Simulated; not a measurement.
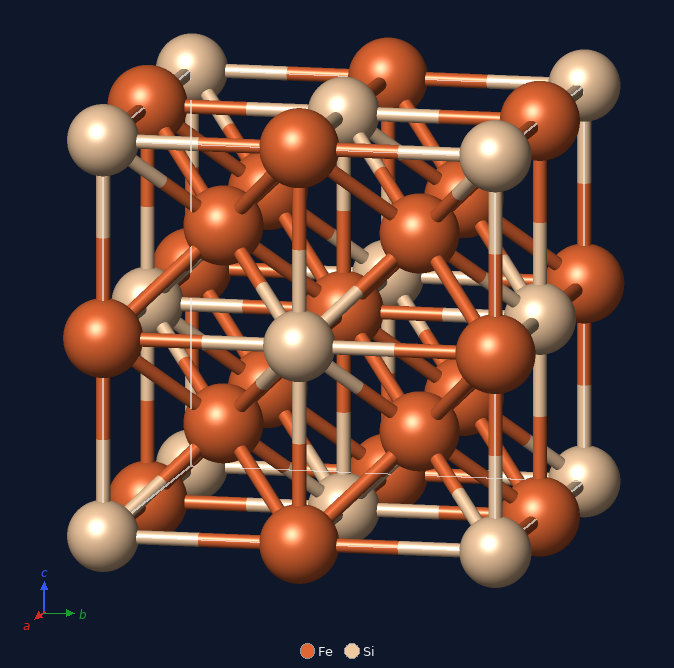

Drawn in the ball-and-stick manner and seen slightly off an axis. The conventional unit cell is drawn as a box.

Cell constants: a = 5.66 Å, b = 5.66 Å, c = 5.66 Å, α = 90.00°, β = 90.00°, γ = 90.00°.

Connected in the drawing: Fe–Fe up to 2.82 Å, Fe–Si up to 3.09 Å (cut-off distances).

The composition is Fe₃Si.

Q: What kind of lattice is this?

A: Face-centred cubic.

Q: Name the space group.

A: Fm-3m (No. 225), with Fe on 4b, Fe on 8c and Si on 4a.

Q: Name the structure type.

A: D0₃ (BiF₃ or Fe₃Al type).

The model was built from a structure as deposited in the Crystallography Open Database. Earlier steps of the study, as a rule a relaxation of our own, may have changed the cell and positions, so they can lie some per cent off the listed ones. It was the input of a calculation with the program.

Timing: the run behind this (8 atoms in its input) took 81 s of wall time on 2 threads of Arm Neoverse V2, with a peak memory of 0.99 GiB. The host was shared with other jobs. The program was a development build.
